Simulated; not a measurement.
Geometry relaxation, with input and output: Al₈Sb₈H₅CN (part 4 of 4)

Al₈Sb₈H₅CN (slab, 23 atoms in the cell); DFT PBE+D3(BJ), scalar-relativistic, plane waves, PAW; cutoff 420 eV, 2×3×1 k-mesh, Gaussian smearing of 0.05 eV. The structure derives from an entry of the Crystallography Open Database. The run did not end well. The input holds or restrains some coordinates. Forces given for the steps count only the free coordinates. It belongs to a series of runs on one base structure; here: 1 MeNH2 a cell, inverted, over a hollow Sb-Al-Sb site.

Geometry of the input (Å; fractional positions):
```
8.6961  0.0000  0.0000
0.0000  6.1491  0.0000
0.0000  0.0000  26.8696
Al 0.5000  0.7500  0.2977
Al 0.0000  0.7500  0.2977
Sb 0.2500  0.5000  0.2977
Sb 0.7500  0.5000  0.2977
Al 0.7500  0.2500  0.3786
Al 0.2500  0.2500  0.3786
Sb 0.5000  0.0000  0.3786
Sb 0.0000  0.0000  0.3786
Al 0.0000  0.7579  0.4638
Al 0.5000  0.7579  0.4638
Sb 0.7500  0.5085  0.4590
Sb 0.2500  0.5085  0.4590
Al 0.2500  0.1793  0.5212
Al 0.7500  0.1793  0.5212
Sb 0.0000  -0.0306  0.5508
Sb 0.5000  -0.0306  0.5508
C  0.7931  0.5563  0.6195
N  0.7507  0.5590  0.6719
H  0.7500  0.7060  0.6011
H  0.7407  0.4127  0.6011
H  0.9203  0.5482  0.6155
H  0.8053  0.6922  0.6884
H  0.7966  0.4194  0.6884
```

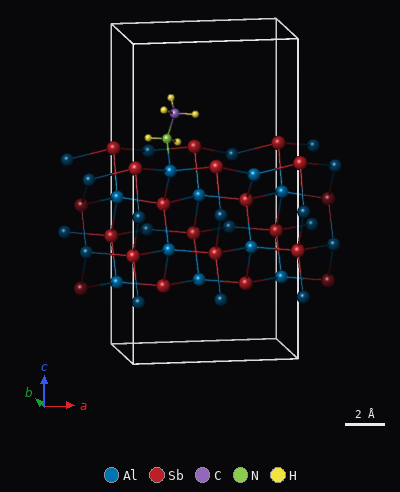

The geometry at step 73 of the log (ball-and-stick view of the cell of the calculation, with the vacuum cut short, seen slightly off an axis; neighbours outside the cell are drawn fainter).

Trajectory as extended XYZ, continued:
```
23
Lattice="8.6961 0.0000 0.0000 0.0000 6.1491 0.0000 0.0000 0.0000 26.8696" Properties=species:S:1:pos:R:3:forces:R:3 step=73 energy=-56894.36379
Al    4.3481    4.6118    8.0000   -0.0302  -0.7741   1.0758
Al    0.0000    4.6118    8.0000    0.0350  -0.7801   1.0850
Sb    2.1740    3.0746    8.0000    0.0061   0.1554  -1.1567
Sb    6.5221    3.0746    8.0000   -0.0009   0.1354  -1.0786
Al    6.5221    1.5373   10.1740    0.0264   0.3687   0.2609
Al    2.1740    1.5373   10.1740   -0.0109   0.2673   0.0830
Sb    4.3481    0.0000   10.1740    0.0354   0.3310  -0.1636
Sb    0.0000    0.0000   10.1740   -0.0147   0.3108  -0.1154
Al    0.0383    4.6645   12.4707   -0.0029  -0.0019  -0.0071
Al    4.3518    4.6379   12.4386    0.0017   0.0018   0.0083
Sb    6.5490    3.1069   12.3792    0.0064  -0.0021  -0.0019
Sb    2.1857    3.0981   12.3003   -0.0022   0.0021   0.0031
Al    2.2329    1.4081   14.3319    0.0010  -0.0115  -0.0017
Al    6.5791    1.0772   14.0629   -0.0035   0.0035  -0.0042
Sb    0.0949   -0.1544   14.8130    0.0033   0.0022  -0.0014
Sb    4.3582   -0.1722   14.7611   -0.0036  -0.0052   0.0000
C     2.6500    2.4284   17.1714   -0.0156  -0.0257   0.0034
N     2.3189    2.8372   15.7834    0.0103   0.0058   0.0182
H     3.6566    1.9916   17.1755   -0.0590   0.0092  -0.0039
H     1.9369    1.6635   17.5042    0.0117   0.0428  -0.0264
H     2.6207    3.2867   17.8546   -0.0027  -0.0080   0.0023
H     3.0137    3.5402   15.4674   -0.0059  -0.0172   0.0140
H     1.4270    3.3580   15.7653    0.0147  -0.0101   0.0069
```

Outcome:

- outcome: stopped at the time limit
- hardware: 4 threads of Arm Neoverse V2, 24 GiB of memory available, shared host
- wall time: 32 min (CPU time 1.7 h)
- peak memory: 2.7 GiB

Diagnosis:

The run was cut off by its time limit, so the output is incomplete.
